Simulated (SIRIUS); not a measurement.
**TlI: 7 runs along one coordinate**

System: TlI (2 atoms in the cell).
Method: Kohn-Sham DFT of a periodic cell, PBEsol, dojo-sr-pbesol-0.4.1-standard, no spin polarisation (SIRIUS 7.12.0).

The 7 runs differ only in the geometry, by an even scaling of the cell at fixed fractional positions. The structure derives from an entry of the Crystallography Open Database.

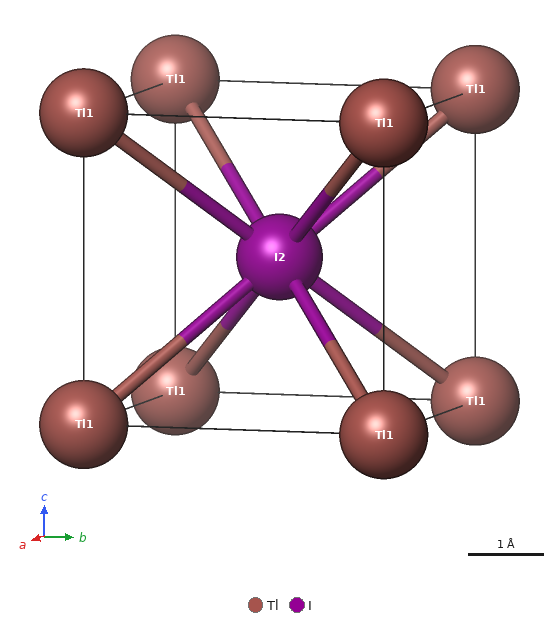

Figure 1. The structure of run 4 (ball-and-stick view of the cell of the calculation, seen slightly off an axis; atoms are numbered from 1 in the order of the input). An atom can appear more than once, as a periodic image.

**Input of run 4**
```
{
  "control": {
    "processing_unit": "cpu",
    "verbosity": 2,
    "num_bands_to_print": 17,
    "print_forces": true,
    "print_stress": true
  },
  "parameters": {
    "electronic_structure_method": "pseudopotential",
    "xc_functionals": ["XC_GGA_X_PBE_SOL", "XC_GGA_C_PBE_SOL"],
    "gk_cutoff": 8.4,
    "pw_cutoff": 16.8,
    "ngridk": [6, 6, 6],
    "shiftk": [0, 0, 0],
    "smearing": "fermi_dirac",
    "smearing_width": 0.0018374661,
    "num_bands": 17,
    "num_mag_dims": 0,
    "num_dft_iter": 100,
    "energy_tol": 1e-08,
    "density_tol": 1e-06
  },
  "iterative_solver": {
    "type": "davidson",
    "min_tolerance": 1e-10
  },
  "mixer": {
    "type": "anderson",
    "beta": 0.7,
    "max_history": 8
  },
  "settings": {
    "tol_ne": 1e-10,
    "pseudo_grid_cutoff": 6.5
  },
  "unit_cell": {
    "lattice_vectors": [
      [7.933070271179, 0.0, 0.0],
      [0.0, 7.933070271179, 0.0],
      [0.0, 0.0, 7.933070271179]
    ],
    "atom_coordinate_units": "lattice",
    "atom_types": ["Tl", "I"],
    "atom_files": {
      "I": "I.json",
      "Tl": "Tl.json"
    },
    "atoms": {
      "Tl": [
        [0.0, 0.0, 0.0]
      ],
      "I": [
        [0.5, 0.5, 0.5]
      ]
    }
  }
}
```

Command:
```bash
upf_to_json I.upf
upf_to_json Tl.upf
OMP_NUM_THREADS=1 sirius.scf --input=sirius.json --output=out.json --task=0
```

Run 2 has the same physical settings and fractional positions; its lattice vectors (Å) are:
```
   4.141263    0.000000    0.000000
   0.000000    4.141263    0.000000
   0.000000    0.000000    4.141263
```

**Results, with one run withheld**

| run | volume per atom (Å³) | free energy per atom, from the lowest run given (meV) | pressure (GPa) | gap on the mesh (eV) |
| --- | --- | --- | --- | --- |
| 1 | 34.772 | 0.00 | 0.44 | 1.29 |
| 2 | 35.511 | ? | ? | ? |
| 3 | 36.251 | 0.45 | −0.51 | 1.45 |
| 4 | 36.991 | 3.69 | −0.89 | 1.52 |
| 5 | 37.731 | 8.60 | −1.23 | 1.59 |
| 6 | 38.471 | 14.98 | −1.53 | 1.65 |
| 7 | 39.211 | 22.65 | −1.79 | 1.71 |

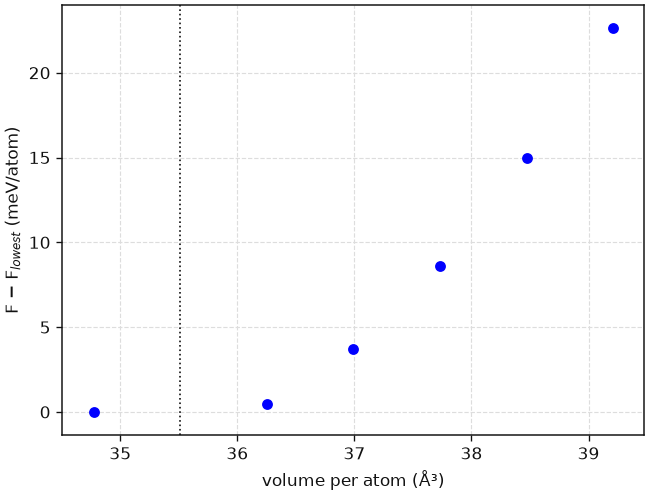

Figure 2. Free energy per atom of the runs given; the dotted line marks run 2.

What should run 2 give?

A cubic polynomial in V^(−2/3) (the Birch–Murnaghan form), fitted to the 6 runs given, misses them by under 0.01 meV per atom. With x = V^(−2/3) − 0.08975 Å⁻², it reads F = 4.8638 − 3828.6 x + 6.2376e+05 x² + 4.6625e+06 x³ (meV per atom). At run 2 it gives −0.87 meV per atom, and the run itself gives −0.86. The slope of the fit gives a pressure −dF/dV of −0.06 GPa there, and the run prints −0.06 GPa. The fit has its minimum at 35.419 Å³ per atom, where V d²F/dV² gives 23 GPa: the bulk modulus at this level, since symmetry fixes the shape and the positions. The gap on the mesh goes, without turning, from 1.29 eV in run 1 to 1.71 eV in run 7; run 2 has 1.37 eV. These are gaps of this functional on this mesh, which can miss the band edges; they aren't the measured gap.

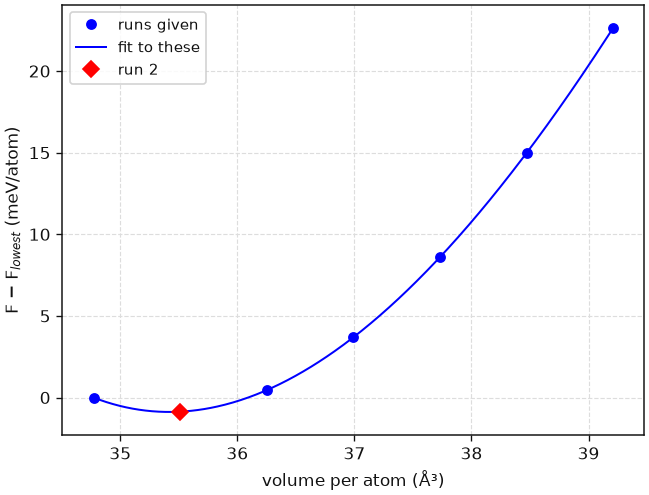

Figure 3. The fit and the withheld run.

**Some lines of the output (run 2)**
```
[...]
[find] Total energy                   :     -73.68300681 (Ha),    -147.36601362 (Ry)
[find] Free energy (E-TS)             :     -73.68300681 (Ha),    -147.36601363 (Ry)
[find] band gap (eV)                  :       1.36954214
[find] Efermi                         :       0.23438517
[find] Total energy                   :     -73.68300682 (Ha),    -147.36601364 (Ry)
[find] Free energy (E-TS)             :     -73.68300682 (Ha),    -147.36601365 (Ry)
[find] band gap (eV)                  :       1.36980683
[find] Efermi                         :       0.23438125
[find] band gap (eV)                  :       1.36970330
[find] Efermi                         :       0.23438296
[find] band gap (eV)                  :       1.36970189
[find] Efermi                         :       0.23438291
[find] band gap (eV)                  :       1.36969438
[find] Efermi                         :       0.23438284
```

Notes: Spin–orbit coupling is left out, which matters for Tl.

Timing: 7 timed runs behind this (PBEsol single point; inputs of 2 atoms) needed 18 to 21 s of wall time each (median 19 s), on one thread of Intel Xeon 6975P-C (Granite Rapids). The hosts were shared with other jobs.
